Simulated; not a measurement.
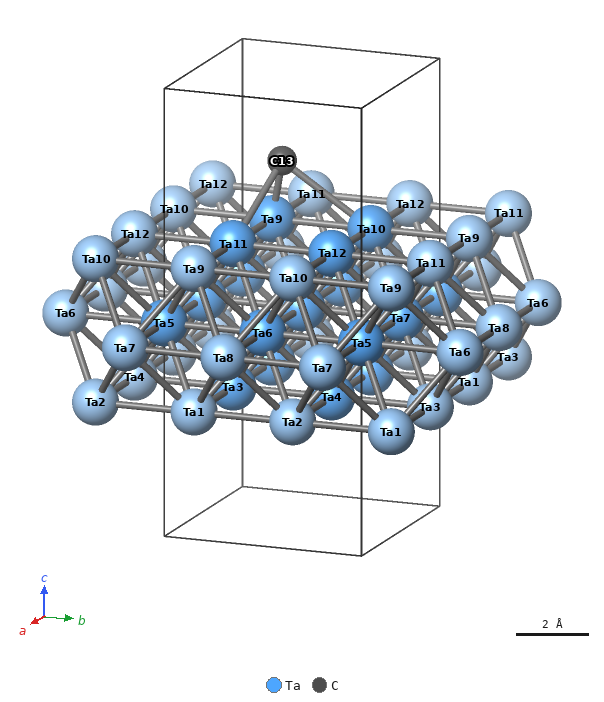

*The input geometry (ball-and-stick view of the cell of the calculation, with the vacuum cut short, seen slightly off an axis; neighbours outside the cell are drawn fainter; atoms are numbered from 1 in the order of the input). An atom can appear more than once, as a periodic image.*

Near neighbours in the periodic cell (some may lie outside the picture): Ta has 8 Ta at 2.97 to 2.99 Å; Ta has 12 Ta at 2.97 to 2.99 Å; Ta has 1 C at 1.99 to 3.15 Å and 8 Ta at 2.97 to 2.99 Å; C has 3 Ta at 1.99 to 3.15 Å.

**Geometry relaxation, with input and output: Ta12C (part 1 of 2)**

System: Ta12C (slab, 13 atoms in the cell).
Method: DFT PBE, scalar-relativistic, plane waves, PAW, PAW set soft_1, no spin polarisation.

The structure derives from an entry of the Crystallography Open Database. The input holds or restrains some coordinates. Forces given for the steps count only the free coordinates. Figures and captions count atoms from 1; the log counts them from 0 in places.

Output
```
Engine: dft, x86_64-unknown-linux-gnu
Pseudopotentials: kind: paw
Pseudopotential: Ta, paw, valence charge 13, recommended cutoff 420 eV (normal), [file]
Pseudopotential: C, paw, valence charge 4, recommended cutoff 420 eV (normal), [file]
Functional definition: PBE
  parameter kappa = 0.804
  parameter beta = 0.06672455060314922
  exchange = pbe_x(kappa = kappa, mu = beta*pi^2/3)
  correlation = pbe_c(beta = beta)
Crystal: 13 atoms, lattice volume = 701.803 Å³
Basis set: ecut = 420 eV, 13665 PW (Γ), exchange–correlation on 80×80×270 points (8 copies of the dense FFT grid, shifted against one another)
Bands: 96, of which v1, the nominal top of the filled ones, is band 80 counted from 1 (79 counted from 0)
Symmetry: 2 space group operations
Space group: Cm (ITA 8), of the structure as read, at distance tolerance 8.9e-5 Å
k-points: 9 of 25 (time reversal used)
Non-local potential: Ta, projectors of the file, l = 0: 3, l = 1: 2, l = 2: 2, l = 3: 1
Non-local potential: C, projectors of the file, l = 0: 2, l = 1: 2, l = 2: 1
PAW form: soft (Blöchl's): semilocal exchange-correlation on the pseudo side does not see the compensation charge
PAW one-centre angular grid: Ta, 590 points (default); XC on 64 Gauss nodes
PAW one-centre angular grid: C, 110 points (default); XC on 64 Gauss nodes
Initial density: superposition of atomic densities (neutral atoms: chi_scale 0, normalization atom)
Initial wavefunctions: pseudopotential atomic-orbital guess
Functional: x = pbe(κ = 0.804, μ = 0.2195149727645171), c = pbe(β = 0.06672455060314922)
SCF iter   1: F=—  HF=-119443.011913 eV  |F-HF|=—  |Δ(HF+E_count)|=         —  Δρ=4.84e-2  dr2=9.48e1  ethr=3.10e-3  p=0.000 e·Å  D=1.95e-6 V/Å  ΔV_dip=-0.00 eV  dr2_dipole=1.13e1  V_vac-E_F(+/−)=6.67/6.67 eV  ⟨swp⟩=9.0  Hψ=4132  notcnv=0
efield: sawtooth ramp at fractional position 0.8367 (placed from the atoms, in the widest stretch of the axis that holds none; the zero of the levels goes with the place), width 0.0400; the density the first Hamiltonian is built on has a dipole p = 0.000 e·Å; the dipole correction subtracts the counter field D = 1.95e-6 V/Å, which shifts the + side's vacuum level by -0.00 eV against the − side's; the planar-averaged density in the ramp window peaks in size at 3.2e-6 e/Å³
preconditioner: auto → LDOS  [metal: Δε(μ)=0.067 eV  Ē_g=3.888 eV  σ=0.100 eV  W_gap=0.37  n_scr=104 (ndim 8)  ℏωp=11.2 eV  f_vac=0.545  D(μ)=13.72/eV (n_scr^D=74)  β→1.0]
SCF iter   2: F=—  HF=-119437.330011 eV  |F-HF|=—  |Δ(HF+E_count)|=    5.68e0  Δρ=4.36e-2  dr2=5.11e1  ethr=3.10e-3  p=-0.296 e·Å  D=-7.63e-2 V/Å  ΔV_dip=1.50 eV  dr2_dipole=4.42e0  V_vac-E_F(+/−)=5.01/3.51 eV  ⟨swp⟩=4.7  Hψ=2275  notcnv=0  defer=36
SCF iter   3: F=—  HF=-119432.768317 eV  |F-HF|=—  |Δ(HF+E_count)|=    4.56e0  Δρ=8.88e-3  dr2=1.16e0  ethr=3.10e-3  p=-0.143 e·Å  D=-3.69e-2 V/Å  ΔV_dip=0.73 eV  dr2_dipole=3.36e-2  V_vac-E_F(+/−)=5.56/4.83 eV  ⟨swp⟩=3.8  Hψ=2174  notcnv=0  defer=40
SCF iter   4: F=—  HF=-119432.652034 eV  |F-HF|=—  |Δ(HF+E_count)|=   1.16e-1  Δρ=2.45e-3  dr2=5.77e-2  ethr=7.25e-4  p=-0.170 e·Å  D=-4.38e-2 V/Å  ΔV_dip=0.86 eV  dr2_dipole=1.95e-4  V_vac-E_F(+/−)=5.53/4.66 eV  ⟨swp⟩=2.0  Hψ=1389  notcnv=0  defer=40
SCF iter   5: F=—  HF=-119432.657448 eV  |F-HF|=—  |Δ(HF+E_count)|=   5.41e-3  Δρ=8.73e-4  dr2=1.30e-2  ethr=3.61e-5  p=-0.185 e·Å  D=-4.77e-2 V/Å  ΔV_dip=0.94 eV  dr2_dipole=2.31e-3  V_vac-E_F(+/−)=5.52/4.58 eV  ⟨swp⟩=2.6  Hψ=1395  notcnv=0  defer=40
SCF iter   6: F=—  HF=-119432.657039 eV  |F-HF|=—  |Δ(HF+E_count)|=   4.09e-4  Δρ=2.56e-4  dr2=7.86e-4  ethr=8.13e-6  p=-0.184 e·Å  D=-4.76e-2 V/Å  ΔV_dip=0.94 eV  dr2_dipole=3.44e-5  V_vac-E_F(+/−)=5.52/4.59 eV  ⟨swp⟩=2.3  Hψ=1153  notcnv=0  defer=40
SCF iter   7: F=—  HF=-119432.657121 eV  |F-HF|=—  |Δ(HF+E_count)|=   8.25e-5  Δρ=1.02e-4  dr2=1.17e-4  ethr=4.91e-7  p=-0.185 e·Å  D=-4.77e-2 V/Å  ΔV_dip=0.94 eV  dr2_dipole=5.62e-7  V_vac-E_F(+/−)=5.53/4.59 eV  ⟨swp⟩=2.6  Hψ=1319  notcnv=0  defer=40
SCF iter   8: F=—  HF=-119432.657149 eV  |F-HF|=—  |Δ(HF+E_count)|=   2.81e-5  Δρ=4.09e-5  dr2=2.64e-5  ethr=7.32e-8  p=-0.185 e·Å  D=-4.77e-2 V/Å  ΔV_dip=0.94 eV  dr2_dipole=1.84e-6  V_vac-E_F(+/−)=5.53/4.59 eV  ⟨swp⟩=2.1  Hψ=1138  notcnv=0  defer=40
SCF iter   9: F=-119432.657155 eV  HF=-119432.657156 eV  |F-HF|=8.09e-7  |Δ(HF+E_count)|=   6.36e-6  Δρ=1.40e-5  dr2=2.85e-6  ethr=9.77e-9  p=-0.185 e·Å  D=-4.78e-2 V/Å  ΔV_dip=0.94 eV  dr2_dipole=5.07e-7  V_vac-E_F(+/−)=5.53/4.59 eV  ⟨swp⟩=28.8  Hψ=9444  notcnv=0
SCF 1 converged in 9 iterations: F = -119432.657155 eV  dr2 = 2.85e-6
  greatest PAW one-centre occupation: 0.999 electrons in one spin orbital (limit 2), on the Ta atom at site 4 (counted from 0), in its partial waves of l = 0
relax step   1: F+E_penalty+E_count = -119432.65715495 eV  Δ(F+E_penalty+E_count) = +0.000e0 eV  max|allowed force component| = 1.979e0 eV/Å  Δτ_max = 0.0000 Å  (9 SCF iters, dr2 threshold 1.56e-5 eV, accepted)
Initial density: handed on by an earlier stage of this run
Initial wavefunctions: those handed on with the density
iter 1 solved again at ethr=3.73e-4 eV; its pass at ethr=3.10e-3 eV (dr2=5.97e-1 eV) is discarded
SCF iter   1: F=—  HF=-119432.841138 eV  |F-HF|=—  |Δ(HF+E_count)|=         —  Δρ=5.01e-3  dr2=6.26e-1  ethr=3.73e-4  p=-0.185 e·Å  D=-4.78e-2 V/Å  ΔV_dip=0.94 eV  dr2_dipole=1.00e-1  V_vac-E_F(+/−)=5.55/4.61 eV  ⟨swp⟩=1.1  Hψ=2403  notcnv=0  defer=37
efield: sawtooth ramp at fractional position 0.8367 (handed on by an earlier solve), width 0.0400; the density the first Hamiltonian is built on has a dipole p = -0.185 e·Å; the dipole correction subtracts the counter field D = -4.78e-2 V/Å, which shifts the + side's vacuum level by +0.94 eV against the − side's; the planar-averaged density in the ramp window peaks in size at 9.7e-6 e/Å³
preconditioner: auto → LDOS  [metal: Δε(μ)=0.005 eV  Ē_g=3.308 eV  σ=0.100 eV  W_gap=0.03  n_scr=104 (ndim 8)  ℏωp=11.2 eV  f_vac=0.552  D(μ)=16.00/eV (n_scr^D=92)  β→1.0]
SCF iter   2: F=—  HF=-119432.799626 eV  |F-HF|=—  |Δ(HF+E_count)|=   4.15e-2  Δρ=2.94e-3  dr2=1.54e-1  ethr=3.73e-4  p=-0.175 e·Å  D=-4.52e-2 V/Å  ΔV_dip=0.89 eV  dr2_dipole=3.41e-2  V_vac-E_F(+/−)=5.45/4.57 eV  ⟨swp⟩=2.0  Hψ=1181  notcnv=0  defer=37
SCF iter   3: F=—  HF=-119432.789462 eV  |F-HF|=—  |Δ(HF+E_count)|=   1.02e-2  Δρ=1.01e-3  dr2=2.44e-2  ethr=9.65e-5  p=-0.171 e·Å  D=-4.40e-2 V/Å  ΔV_dip=0.87 eV  dr2_dipole=3.56e-3  V_vac-E_F(+/−)=5.45/4.58 eV  ⟨swp⟩=3.0  Hψ=1161  notcnv=0  defer=37
SCF iter   4: F=—  HF=-119432.787570 eV  |F-HF|=—  |Δ(HF+E_count)|=   1.89e-3  Δρ=2.17e-4  dr2=8.46e-4  ethr=1.53e-5  p=-0.167 e·Å  D=-4.30e-2 V/Å  ΔV_dip=0.85 eV  dr2_dipole=1.28e-5  V_vac-E_F(+/−)=5.42/4.58 eV  ⟨swp⟩=2.6  Hψ=1213  notcnv=0  defer=37
SCF iter   5: F=-119432.787494 eV  HF=-119432.787500 eV  |F-HF|=6.61e-6  |Δ(HF+E_count)|=   7.00e-5  Δρ=5.63e-5  dr2=3.68e-5  ethr=6.25e-8  p=-0.165 e·Å  D=-4.24e-2 V/Å  ΔV_dip=0.84 eV  dr2_dipole=2.33e-6  V_vac-E_F(+/−)=5.41/4.58 eV  ⟨swp⟩=23.6  Hψ=9803  notcnv=0
SCF 2 converged in 5 iterations: F = -119432.787494 eV  dr2 = 3.68e-5
  greatest PAW one-centre occupation: 0.999 electrons in one spin orbital (limit 2), on the Ta atom at site 6 (counted from 0), in its partial waves of l = 0
relax step   2: F+E_penalty+E_count = -119432.78749366 eV  Δ(F+E_penalty+E_count) = -1.303e-1 eV  max|allowed force component| = 3.994e-1 eV/Å  Δτ_max = 0.1040 Å  (5 SCF iters, dr2 threshold 1.00e-4 eV, accepted)
SCF iter   1: F=—  HF=-119432.793906 eV  |F-HF|=—  |Δ(HF+E_count)|=         —  Δρ=1.03e-3  dr2=2.66e-2  ethr=1.80e-4  p=-0.165 e·Å  D=-4.24e-2 V/Å  ΔV_dip=0.84 eV  dr2_dipole=3.61e-3  V_vac-E_F(+/−)=5.42/4.58 eV  ⟨swp⟩=1.7  Hψ=1144  notcnv=0  defer=3
efield: sawtooth ramp at fractional position 0.8367 (handed on by an earlier solve), width 0.0400; the density the first Hamiltonian is built on has a dipole p = -0.165 e·Å; the dipole correction subtracts the counter field D = -4.24e-2 V/Å, which shifts the + side's vacuum level by +0.84 eV against the − side's; the planar-averaged density in the ramp window peaks in size at 9.4e-6 e/Å³
preconditioner: auto → LDOS  [metal: Δε(μ)=0.046 eV  Ē_g=3.295 eV  σ=0.100 eV  W_gap=0.24  n_scr=104 (ndim 8)  ℏωp=11.2 eV  f_vac=0.552  D(μ)=16.44/eV (n_scr^D=92)  β→1.0]
SCF iter   2: F=—  HF=-119432.791705 eV  |F-HF|=—  |Δ(HF+E_count)|=   2.20e-3  Δρ=5.48e-4  dr2=3.99e-3  ethr=1.66e-5  p=-0.161 e·Å  D=-4.15e-2 V/Å  ΔV_dip=0.82 eV  dr2_dipole=7.93e-4  V_vac-E_F(+/−)=5.39/4.57 eV  ⟨swp⟩=2.0  Hψ=1287  notcnv=0  defer=3
SCF iter   3: F=—  HF=-119432.791461 eV  |F-HF|=—  |Δ(HF+E_count)|=   2.44e-4  Δρ=2.02e-4  dr2=8.68e-4  ethr=2.49e-6  p=-0.159 e·Å  D=-4.11e-2 V/Å  ΔV_dip=0.81 eV  dr2_dipole=1.03e-4  V_vac-E_F(+/−)=5.39/4.58 eV  ⟨swp⟩=2.7  Hψ=1221  notcnv=0  defer=3
SCF iter   4: F=—  HF=-119432.791397 eV  |F-HF|=—  |Δ(HF+E_count)|=   6.44e-5  Δρ=5.15e-5  dr2=5.25e-5  ethr=5.42e-7  p=-0.158 e·Å  D=-4.08e-2 V/Å  ΔV_dip=0.80 eV  dr2_dipole=8.33e-7  V_vac-E_F(+/−)=5.38/4.58 eV  ⟨swp⟩=2.7  Hψ=1262  notcnv=0  defer=3
SCF iter   5: F=-119432.791396 eV  HF=-119432.791396 eV  |F-HF|=3.26e-8  |Δ(HF+E_count)|=   4.58e-7  Δρ=1.29e-5  dr2=2.25e-6  ethr=6.23e-9  p=-0.157 e·Å  D=-4.06e-2 V/Å  ΔV_dip=0.80 eV  dr2_dipole=2.18e-9  V_vac-E_F(+/−)=5.38/4.58 eV  ⟨swp⟩=21.6  Hψ=9674  notcnv=0
SCF 3 converged in 5 iterations: F = -119432.791396 eV  dr2 = 2.25e-6
relax step   3: F+E_penalty+E_count = -119432.79139616 eV  Δ(F+E_penalty+E_count) = -3.903e-3 eV  max|allowed force component| = 5.337e-2 eV/Å  Δτ_max = 0.0223 Å  (5 SCF iters, dr2 threshold 9.97e-6 eV, accepted)
SCF iter   1: F=—  HF=-119432.791506 eV  |F-HF|=—  |Δ(HF+E_count)|=         —  Δρ=1.17e-4  dr2=3.38e-4  ethr=2.15e-6  p=-0.157 e·Å  D=-4.06e-2 V/Å  ΔV_dip=0.80 eV  dr2_dipole=5.05e-5  V_vac-E_F(+/−)=5.38/4.58 eV  ⟨swp⟩=1.8  Hψ=1153  notcnv=0
efield: sawtooth ramp at fractional position 0.8367 (handed on by an earlier solve), width 0.0400; the density the first Hamiltonian is built on has a dipole p = -0.157 e·Å; the dipole correction subtracts the counter field D = -4.06e-2 V/Å, which shifts the + side's vacuum level by +0.80 eV against the − side's; the planar-averaged density in the ramp window peaks in size at 9.6e-6 e/Å³
preconditioner: auto → LDOS  [metal: Δε(μ)=0.046 eV  Ē_g=3.291 eV  σ=0.100 eV  W_gap=0.25  n_scr=104 (ndim 8)  ℏωp=11.2 eV  f_vac=0.552  D(μ)=16.65/eV (n_scr^D=92)  β→1.0]
SCF iter   2: F=—  HF=-119432.791476 eV  |F-HF|=—  |Δ(HF+E_count)|=   3.01e-5  Δρ=6.33e-5  dr2=5.18e-5  ethr=2.11e-7  p=-0.157 e·Å  D=-4.06e-2 V/Å  ΔV_dip=0.80 eV  dr2_dipole=8.79e-6  V_vac-E_F(+/−)=5.38/4.58 eV  ⟨swp⟩=2.0  Hψ=1286  notcnv=0
SCF iter   3: F=—  HF=-119432.791467 eV  |F-HF|=—  |Δ(HF+E_count)|=   9.15e-6  Δρ=1.90e-5  dr2=7.13e-6  ethr=3.24e-8  p=-0.158 e·Å  D=-4.06e-2 V/Å  ΔV_dip=0.80 eV  dr2_dipole=8.97e-7  V_vac-E_F(+/−)=5.38/4.58 eV  ⟨swp⟩=2.8  Hψ=1222  notcnv=0
SCF iter   4: F=—  HF=-119432.791467 eV  |F-HF|=—  |Δ(HF+E_count)|=   1.29e-8  Δρ=4.38e-6  dr2=3.61e-7  ethr=4.46e-9  p=-0.158 e·Å  D=-4.06e-2 V/Å  ΔV_dip=0.80 eV  dr2_dipole=6.21e-11  V_vac-E_F(+/−)=5.38/4.58 eV  ⟨swp⟩=2.8  Hψ=1307  notcnv=0
SCF iter   5: F=-119432.791467 eV  HF=-119432.791467 eV  |F-HF|=3.06e-8  |Δ(HF+E_count)|=   1.67e-7  Δρ=1.20e-6  dr2=1.29e-8  ethr=6.25e-11  p=-0.158 e·Å  D=-4.06e-2 V/Å  ΔV_dip=0.80 eV  dr2_dipole=1.48e-9  V_vac-E_F(+/−)=5.38/4.58 eV  ⟨swp⟩=15.2  Hψ=6922  notcnv=0
SCF 4 converged in 5 iterations: F = -119432.791467 eV  dr2 = 1.29e-8
relax step   4: F+E_penalty+E_count = -119432.79146688 eV  Δ(F+E_penalty+E_count) = -7.071e-5 eV  max|allowed force component| = 8.954e-4 eV/Å  Δτ_max = 0.0025 Å  (5 SCF iters, accepted)
```

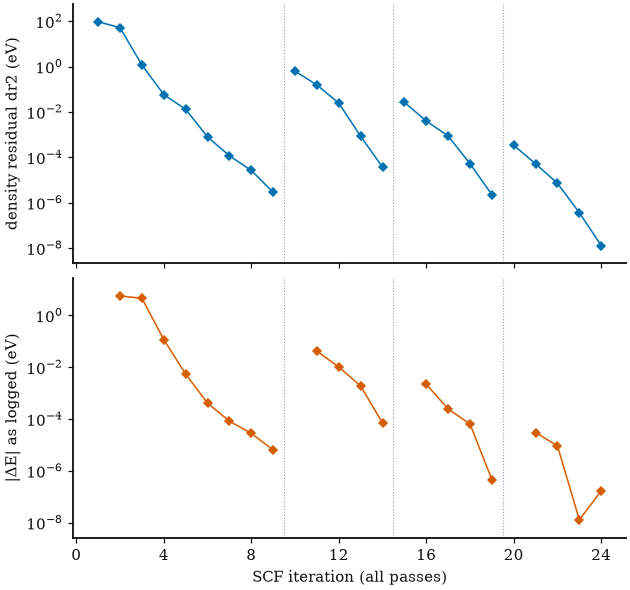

*Convergence of the self-consistent field: density residual dr2 and size of the energy change against the SCF iteration. The dotted lines part the SCF passes of the relaxation: geometry steps, rejected trials and re-solves on a re-selected basis.*

The passes take 9, 5, 5 and 5 iterations.

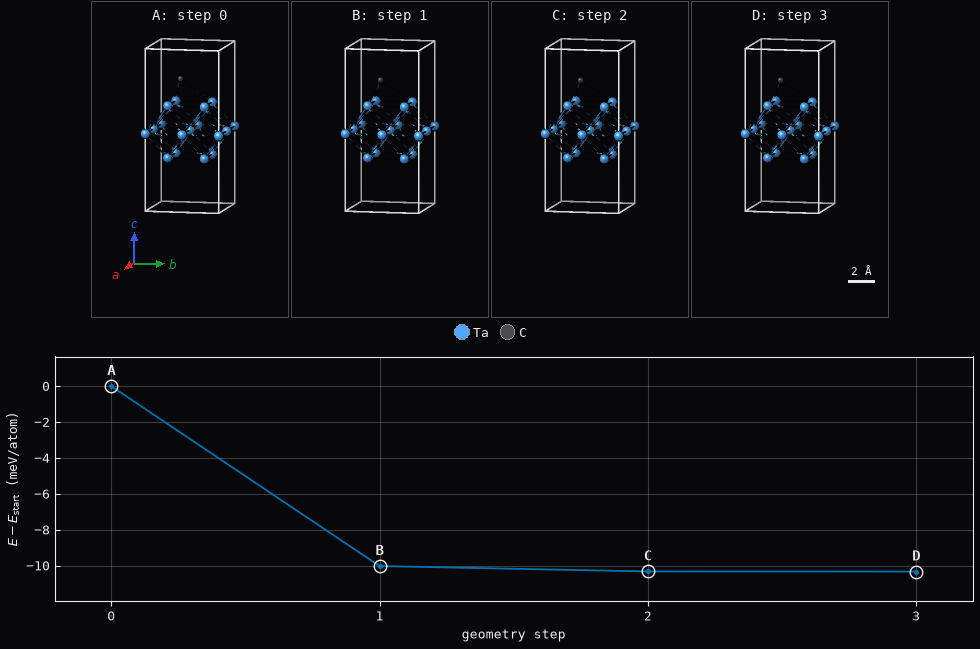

*Frames of the restrained relaxation (ball-and-stick view of the cell of the calculation, with the vacuum cut short, seen slightly off an axis) above the curves, on which the letters mark them (the first geometry is step 0 here and step 1 in the log).*

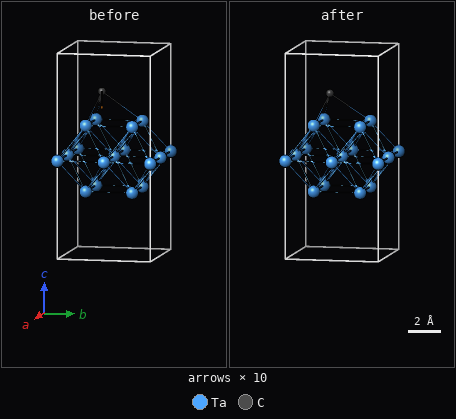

*Before (left) and after (right) the restrained relaxation, at one scale (ball-and-stick view of the cell of the calculation, with the vacuum cut short, seen slightly off an axis). The orange arrows give the displacements, magnified 10 times.*

C13 moves most: 0.12 Å. Ta stays in place. The cell stays as it was. Among the contacts that change: Ta9–C13 1.989 → 1.873 Å, Ta10–C13 3.146 → 3.075 Å. Among the angles that change: Ta9–C13–Ta10 66.8° → 69.4°, Ta10–C13–Ta11 84.3° → 86.7°. Over 3 geometry steps the energy falls by 10.3 meV per atom. The largest force component goes from 2 to 0.00089 eV/Å. (Atoms are counted from 1 in the order of the input.)

```
WARN: The output density's exchange-correlation potential varies sharply where the density is thin. Do not read a vacuum level from v_tot or v_xc, or from such a field of the output density. On a cell that repeats whose density bears no net charge and no dipole along the vacuum's axis use v_es (v_loc + v_h of the components); under efield.dipole_correction with no amplitude use v_es + v_field, which holds any external_charges[].barrier, or the levels of the report's work_function block, which leave it out; under a non-zero efield.amplitude the vacuum is tilted and has no level; on a cell that repeats and bears such a dipole with no correction it is tilted too, and efield.dipole_correction with no amplitude gives each side of its ramp a level where efield: is served; in a cell that repeats whose density bears a net charge (total_charge, or a fill off its count) it is curved and has none; of a slab under crystal.periodic whose density bears no net charge use v_es, which has a level on each side, short of where the two are joined; of another it falls or rises all the way out and has none; of a slab beside external_charges read slab_vacuum_level instead, which it has where they leave it neutral. The grid or the basis barely resolves most such structure, and the values can differ between equally converged runs; as a rule a tighter scf.convergence.dr2_threshold does not remove it. Where the density itself ripples (under the LDA too) a higher basis.ecutwfc lessens it. The files hold the spikes' plane waves up to the density's cutoff. Files: v_tot_of_output_density and the like, and their columns of v_z.tsv (output.write_potential); v_xc_of_output_density and the like, and their columns of v_comp_z.tsv (output.write_potential_components). Measured: with its Gaussian average of σ = 0.25 Å subtracted twice, the exchange-correlation potential is over 0.1 eV at 20 of the grid points where the equally averaged density (valence and model cores) is under 1e-3 e/Å³, and 0.148 eV at the most among them, at an averaged density of 5.1e-8 e/Å³. The input density's (outcome.potential() and, of a run that writes arrays, v_tot and v_xc) is over 0.1 eV, so measured, at 78 points of its own thin density, 0.283 eV at the most. See output.write_potential in the manual, Limitations
SCF converged after 5 iterations
Free energy (F): -119432.791467 eV
Harris-Foulkes:  -119432.791467 eV  (|F-HF|=3.06e-8)
Internal energy: -119432.708342 eV  (E = F + TS)
E sigma→0 (E₀):  -119432.749904 eV
Entropy (-TS):   -0.083125 eV (-6.394 meV/atom)
Fermi energy:    2.796214 eV
Dipole field:    D = -0.040656 V/Å  (p = -0.157682 e·Å, saw-weighted, corrected)
Work function:   Φ+ = 5.3766 eV   Φ− = 4.5767 eV
Levels:          The Fermi level and band energies are counted from a zero that moves with the ramp; work functions are not
--- Per-component energies (eV) ---
  E_band       = -3816.904297
  E_kinetic    = 4755.028759
  E_local      = -105015.668706  (includes V_loc(G=0)·N_el)
  E_nonlocal   = -107.292433
  E_hartree    = 50310.697665
  E_xc         = -3874.661975
  E_vxc        = -2824.837548  (∫ρ·V_xc dr)
  E_paw        = -99751.983400  (= ΣΔE_a)
  E_vpaw       = -1240.131010  (= ΣTr[D̂ρ^β])
  E_aug_tail   = 0.001110  (compensation charges beyond the density's cutoff)
  E_efield     = 0.003205  (sawtooth field / dipole correction)
  E_vefield    = -5.420954  (∫n·V_field dr)
  E_ewald      = 34251.167433
  E_smearing   = -0.083125  (= −TS)
  E_closure    = -0.000000  (closes the sum)
  Σ components = -119432.791467   (vs F -119432.791467, Δ=0.00e0)
```

Cost: the PBE relaxation behind this (13 atoms in its input) took 64 s of wall time on 4 threads of Intel Xeon Platinum 8259CL (Skylake/Cascade Lake), with a peak memory of 1.7 GiB. Command: `dft run input.yaml --threads 4 --pin off --max-ram 12288MiB --backend cpu --events-out ev --progress --plain --runs-dir out`. The host was shared, and the program was a development build.
